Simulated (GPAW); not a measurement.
# MgSe (P6_3mc) in GPAW: convergence with basis set

Aim: find how far basis set must go before the results for MgSe settle, at PBE. This setting moves, with any that are tied to it; all else stays.

All numbers are computed with GPAW 26.7.0; they aren't measurements. Logs are shortened: lines on timing, memory, paths and dates and some standing lists are left out, and cuts for length are marked. The log counts tension as positive stress, the text compression.

## (1) The structure

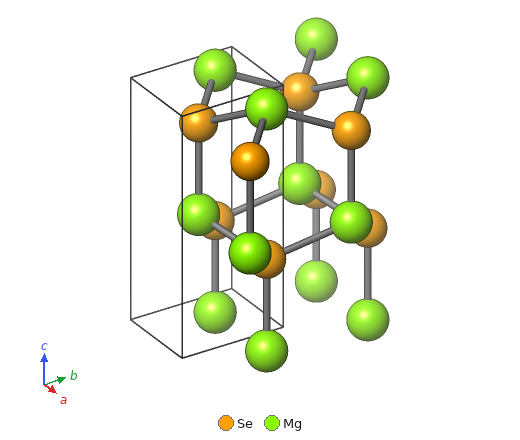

The structure, seen slightly off an axis (selenium orange, magnesium green).

The cell comes from a database or a generator and needn't be the stable form of this composition.

## (2) With basis set lcao:sz(dzp)

Input file run.py:

```python
from ase import Atoms
from ase.dft.bandgap import bandgap
from ase.io import write
from gpaw import GPAW

atoms = Atoms(['Se', 'Se', 'Mg', 'Mg'],
              cell=[[4.2214672133, 0.0, 0.0],
                    [-2.1107336067, 3.655897848, 0.0],
                    [0.0, 0.0, 6.81671783]],
              scaled_positions=[[0.3333333333, 0.6666666667, 0.37668776],
                                [0.6666666667, 0.3333333333, 0.87668776],
                                [0.3333333333, 0.6666666667, 0.99831224],
                                [0.6666666667, 0.3333333333, 0.49831224]],
              pbc=True)

calc = GPAW(mode='lcao',
            h=0.16,
            basis='sz(dzp)',
            xc='PBE',
            kpts={'size': (5, 5, 3), 'gamma': True},
            occupations={'name': 'fermi-dirac', 'width': 0.05},
            convergence={'density': 1e-05, 'energy': 1e-05},
            maxiter=100,
            txt='gpaw.txt')
atoms.calc = calc
energy = atoms.get_potential_energy()
forces = atoms.get_forces()
calc.write('gs.gpw')
write('result.traj', atoms)
print(f'Energy: {energy:.6f} eV')
print('Forces (eV/A):')
print(forces.round(4))
print('Fermi level:', round(calc.get_fermi_level(), 4), 'eV')
print(f'Gap: {bandgap(calc)[0]:.4f} eV, direct: {bandgap(calc, direct=True)[0]:.4f} eV')
```

Potentials or basis: GPAW PAW data sets (gpaw-data 1.2.1), lcao:sz(dzp).

Launch:

```
$ OMP_NUM_THREADS=1 python run.py
```

It took 43 s on 1 thread of Arm Neoverse V1, shared host; peak memory 0.25 GiB.

Results:

* Free energy: -13.4052 eV
* Band gap on the k mesh: 2.46 eV, direct

## (3) With basis set lcao:szp(dzp)

Edit run.py of step 2 so:

```diff
@@ -17,3 +17,3 @@
             h=0.16,
-            basis='sz(dzp)',
+            basis='szp(dzp)',
             xc='PBE',
```

Potentials or basis: GPAW PAW data sets (gpaw-data 1.2.1), lcao:szp(dzp).

Launch:

```
$ OMP_NUM_THREADS=1 python run.py
```

It took 83 s on 1 thread of Arm Neoverse V1, shared host; peak memory 0.27 GiB.

What came out:

```yaml
Free_energy: -13.7034 eV
Band_gap_on_the_k_mesh: 2.47 eV, direct
```

## (4) With basis set lcao:dz(dzp)

Edit run.py of step 3 so:

```diff
@@ -17,3 +17,3 @@
             h=0.16,
-            basis='szp(dzp)',
+            basis='dz(dzp)',
             xc='PBE',
```

Potentials or basis: GPAW PAW data sets (gpaw-data 1.2.1), lcao:dz(dzp).

Launch:

```
$ OMP_NUM_THREADS=1 python run.py
```

Run time: 64 s. Hardware: 1 thread of Arm Neoverse V1, shared host; peak memory 0.27 GiB.

Results:

```
Free energy            : -13.9064 eV
Band gap on the k mesh : 2.53 eV, direct
```

## (5) With basis set lcao:dzp

Edit run.py of step 4 so:

```diff
@@ -17,3 +17,3 @@
             h=0.16,
-            basis='dz(dzp)',
+            basis='dzp',
             xc='PBE',
```

Potentials or basis: GPAW PAW data sets (gpaw-data 1.2.1), lcao:dzp.

Launch:

```
$ OMP_NUM_THREADS=1 python run.py
```

Run time: 1.9 min. Hardware: 1 thread of Arm Neoverse V1, shared host; peak memory 0.29 GiB.

It converged, with:

- Free energy: -14.2323 eV
- Band gap on the k mesh: 2.54 eV, direct

## (6) With basis set fd

Edit run.py of step 5 so:

```diff
@@ -15,5 +15,4 @@
 
-calc = GPAW(mode='lcao',
+calc = GPAW(mode='fd',
             h=0.16,
-            basis='dzp',
             xc='PBE',
@@ -21,2 +20,3 @@
             occupations={'name': 'fermi-dirac', 'width': 0.05},
+            nbands=28,
             convergence={'density': 1e-05, 'energy': 1e-05},
```

Potentials or basis: GPAW PAW data sets (gpaw-data 1.2.1), fd.

Launch:

```
$ OMP_NUM_THREADS=1 python run.py
```

Wall time 73 s (1 thread of Arm Neoverse V1, shared host); peak memory 0.42 GiB.

The run converged. Its results:

```yaml
Free_energy: -15.2420 eV
Band_gap_on_the_k_mesh: 2.68 eV, direct
```

## (7) With basis set pw

Edit run.py of step 6 so:

```diff
@@ -3,3 +3,4 @@
 from ase.io import write
-from gpaw import GPAW
+from ase.units import GPa
+from gpaw import GPAW, PW
 
@@ -15,4 +16,3 @@
 
-calc = GPAW(mode='fd',
-            h=0.16,
+calc = GPAW(mode=PW(800),
             xc='PBE',
@@ -27,2 +27,3 @@
 forces = atoms.get_forces()
+stress = atoms.get_stress()
 calc.write('gs.gpw')
@@ -32,2 +33,3 @@
 print(forces.round(4))
+print('Stress (GPa):', (stress / GPa).round(3))
 print('Fermi level:', round(calc.get_fermi_level(), 4), 'eV')
```

Potentials or basis: GPAW PAW data sets (gpaw-data 1.2.1), pw.

Launch:

```
$ OMP_NUM_THREADS=1 python run.py
```

gpaw.txt:

```text
__  _  _
 | _ |_)|_||  |
 |__||  | ||/\| - 26.7.0

Input parameters:
  mode=PW(ecut=800.0),
  convergence={'density': 1e-05, 'energy': 1e-05},
  kpts=MonkhorstPack(size=(5, 5, 3), gamma=True),
  maxiter=100,
  nbands=28,
  occupations=Occupations(name='fermi-dirac', width=0.05),
  xc=XC(name='PBE')

Diagonalizing LCAO Hamiltonian
Converting LCAO to pw mode

        Mg
            Se

            Mg
        Se

Atoms  # Å, Bohr magnetons
|   | symbol |         x |        y |        z |    initial magnetic moments |
|---|--------|-----------|----------|----------|-----------------------------|
| 0 |     Se | -0.000000 | 2.437265 | 2.567774 | ( 0.0000,  0.0000,  0.0000) |
| 1 |     Se |  2.110734 | 1.218633 | 5.976133 | ( 0.0000,  0.0000,  0.0000) |
| 2 |     Mg | -0.000000 | 2.437265 | 6.805213 | ( 0.0000,  0.0000,  0.0000) |
| 3 |     Mg |  2.110734 | 1.218633 | 3.396854 | ( 0.0000,  0.0000,  0.0000) |

Unit cell  # Å
| periodic |         x |        y |        z |  lengths |     angles |
|----------|-----------|----------|----------|----------|------------|
|      yes |  4.221467 | 0.000000 | 0.000000 | 4.221467 |  90.000000 |
|      yes | -2.110734 | 3.655898 | 0.000000 | 4.221467 |  90.000000 |
|      yes |  0.000000 | 0.000000 | 6.816718 | 6.816718 | 120.000000 |

Number of symmetries: 6
Symmetry operations  # r_c * U_cc + t_c -> r_c
|   | kind |            matrix            |
|---|------|------------------------------|
| 0 |  σ   |  1, 1, 0,  0,-1, 0,  0, 0, 1 |
| 1 |  E   |  1, 0, 0,  0, 1, 0,  0, 0, 1 |
| 2 |  C3  |  0, 1, 0, -1,-1, 0,  0, 0, 1 |
| 3 |  σ   |  0,-1, 0, -1, 0, 0,  0, 0, 1 |
| 4 |  σ   | -1, 0, 0,  1, 1, 0,  0, 0, 1 |
| 5 |  C3  | -1,-1, 0,  1, 0, 0,  0, 0, 1 |

BZ-sampling:
  Number of BZ points: 75
  Number of IBZ points: 12

  Monkhorst-Pack size: [5, 5, 3]
  Monkhorst-Pack shift: [0, 0, 0]

K-points  # in reciprocal-cell coordinates
|     |                                coordinates |     weight |
|-----|--------------------------------------------|------------|
|   0 | (  0.00000000,   0.00000000,   0.00000000) | 0.01333333 |
|   1 | (  0.00000000,   0.00000000,   0.33333333) | 0.02666667 |
|   2 | (  0.20000000,   0.00000000,  -0.33333333) | 0.08000000 |
|   3 | (  0.20000000,   0.00000000,   0.00000000) | 0.08000000 |
|   4 | (  0.20000000,   0.00000000,   0.33333333) | 0.08000000 |
|   5 | (  0.40000000,  -0.20000000,   0.00000000) | 0.08000000 |
|   6 | (  0.40000000,  -0.20000000,   0.33333333) | 0.16000000 |
|   7 | (  0.40000000,   0.00000000,  -0.33333333) | 0.08000000 |
|   8 | (  0.40000000,   0.00000000,   0.00000000) | 0.08000000 |
|   9 | (  0.40000000,   0.00000000,   0.33333333) | 0.08000000 |
| ... |                                            |            |
|  11 | (  0.40000000,   0.40000000,   0.33333333) | 0.16000000 |

Plane wave coefficients: 5429
Cutoff: 800.0 eV

Spin-components: 1 (collinear spins)
Bands:           28
Projectors:      20
Spin-degeneracy: 2
Datatype:        complex128

Parallelization:
  kpt:    1
  domain: 1
  band:   1

Density:
  Valence electrons: 32.0
  Components: 1
  Grid points: [28 28 45]
  Charge: 0.0  # |e|

Potential:
  Grid points: [28 28 45]

species:
  Se:
    name:    Selenium
    Z:       34.0
    valence: 6
    core:    28
    charge:  0.0  # [|e|]
    compensation charges:
      type: gauss
      rc: 0.27  # [Å]
      lmax: 2
    cutoffs:
      filter: 1.77  # [Å]
      core: 2.67  # [Å]
    projectors
    | kind |    occ | energy [eV] | rcut [Å] |
    |------|--------|-------------|----------|
    |   4s |  2.000 |     -17.277 |    0.847 |
    |   4p |  4.000 |      -6.512 |    1.005 |
    |    s |        |       9.935 |    0.847 |
    |    p |        |      20.699 |    1.005 |
    |    d |        |       0.000 |    0.847 |

    Using partial waves for Se as LCAO basis

  Mg:
    name:    Magnesium
    Z:       12.0
    valence: 10
    core:    2
    charge:  0.0  # [|e|]
    compensation charges:
      type: gauss
      rc: 0.33  # [Å]
      lmax: 2
    cutoffs:
      filter: 1.86  # [Å]
      core: 0.54  # [Å]
    projectors
    | kind |    occ | energy [eV] | rcut [Å] |
    |------|--------|-------------|----------|
    |   2s |  2.000 |     -79.840 |    1.090 |
    |   3s |  2.000 |      -4.705 |    1.090 |
    |   2p |  6.000 |     -46.613 |    1.085 |
    |   3p |  0.000 |      -1.330 |    1.085 |
    |    d |        |       0.000 |    1.037 |

    Using partial waves for Mg as LCAO basis

Reference energy: -143106.354038  # eV

eigensolver:
  PPCG
  Converge bands: occupied
  niter=2

density mixing:
  MSR1-Mixer
  Pratt-step length: 0.05
  Maximum mixing coefficient: 0.75
  Old densities: 10
  SVD Regularization: 0.005
  Good broyden scale: 1.0
  Trust region scale: 1.0
  Backstep threshold: 4.0
  History deletion threshold: 6.0
  Fourier metric: weight=20.0, sigma=0.015

occupation numbers:
  Fermi-Dirac:
    width: 0.0500  # eV

poisson solver:
  ecut: 6400.0  # eV

xc functional:
[... 9 lines left out ...]
|iter     | |      energy | eigst |  dens |
|---------|-|-------------|-------|-------|
|iter:   1| |  -15.754530 | +0.13 |       |
|iter:   2| |  -15.648510 | -1.81 | -1.11 |
|iter:   3| |  -15.240820 | -1.46 | -1.15 |
|iter:   4| |  -15.255787 | -3.04 | -1.77 |
|iter:   5| |  -15.259156 | -3.40 | -2.20 |
|iter:   6| |  -15.259205 | -5.20 | -3.25 |
|iter:   7| |  -15.259214c| -6.16 | -3.66 |
|iter:   8| |  -15.259213c| -6.97 | -4.23 |
|iter:   9| |  -15.259213c| -8.78c| -5.03c|

Converged in 9 steps
Energy contributions relative to reference atoms: (reference = -143106.354038)

Energy contributions:
  Kinetic:          20.076540
  Coulomb:         -17.931131
  Zero:             -0.090416
  External:          0.000000
  Xc:              -17.314207
  Entropy:          -0.000000
  Spinorbit:         0.000000
  ----------------------------
  Free energy:     -15.259213
  Extrapolated:    -15.259213

dipole moment: (0.000015, 0.000027, 13.584969)  # |e|*Ang

Fermi level: 3.041
Eigenvalues  # (at kpt = [0.000, 0.000, 0.000])
| band index |      eig [eV] | occ [0-2] |
|------------|---------------|-----------|
|          0 |       -72.502 |     2.000 |
|        ... |               |           |
|          8 |        -9.594 |     2.000 |
|          9 |        -9.013 |     2.000 |
|         10 |        -1.184 |     2.000 |
|         11 |         1.564 |     2.000 |
|         12 |         1.564 |     2.000 |
|         13 |         2.002 |     2.000 |
[... 8 lines left out ...]
|         22 |         9.897 |     0.000 |
|         23 |        10.813 |     0.000 |
|        ... |               |           |
|         27 |        12.862 |     0.000 |

Gap: 2.675 eV
Transition (v -> c):
  (s=0, k=0, n=15, [0.00, 0.00, 0.00]) -> (s=0, k=0, n=16, [0.00, 0.00, 0.00])
No difference between direct/indirect transitions

Forces  # eV/Ang
|        x |       y |        z |
|----------|---------|----------|
|  0.00000 | 0.00000 |  0.01097 |  # Se   0
| -0.00000 | 0.00000 |  0.01090 |  # Se   1
|  0.00000 | 0.00000 | -0.01095 |  # Mg   2
|  0.00000 | 0.00000 | -0.01091 |  # Mg   3

Stress tensor  # eV/Ang^3
|         x |         y |         z |
|-----------|-----------|-----------|
| -0.007151 | -0.000000 |  0.000000 |
| -0.000000 | -0.007151 |  0.000000 |
|  0.000000 |  0.000000 | -0.006764 |

# Writing to gs.gpw (mode='')
```

It took 37 s on 1 thread of Arm Neoverse V1, shared host; peak memory 0.23 GiB.

Results:

* Free energy: -15.2592 eV
* Pressure: 1.1 GPa
* Largest force: 0.011 eV/Å
* Band gap on the k mesh: 2.68 eV, direct

## (8) Result

```tsv
basis set	energy less the tightest run, at zero smearing (meV/atom)	gap on the mesh (eV)	SCF cycles	CPU time (s)	peak memory (GiB)
lcao:sz(dzp)	463.51	2.458	8	43	0.25
lcao:szp(dzp)	388.95	2.475	8	82	0.27
lcao:dz(dzp)	338.20	2.527	8	64	0.27
lcao:dzp	256.74	2.543	8	110	0.29
fd	4.31	2.675	11	73	0.42
pw	0.00	2.675	9	37	0.23
```

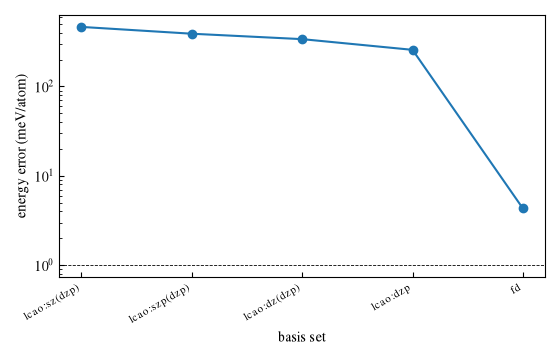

Size of the energy error against the tightest run, which is left out; errors under 0.01 meV/atom are drawn at 0.01, and the dashed line marks 1 meV/atom.

Against the tightest run, the gap on the mesh stays within 0.01 eV from fd on. Not settled before the last step: the energy (to 1 meV/atom). The tightest run that finished is the yardstick and may itself not be fully converged.
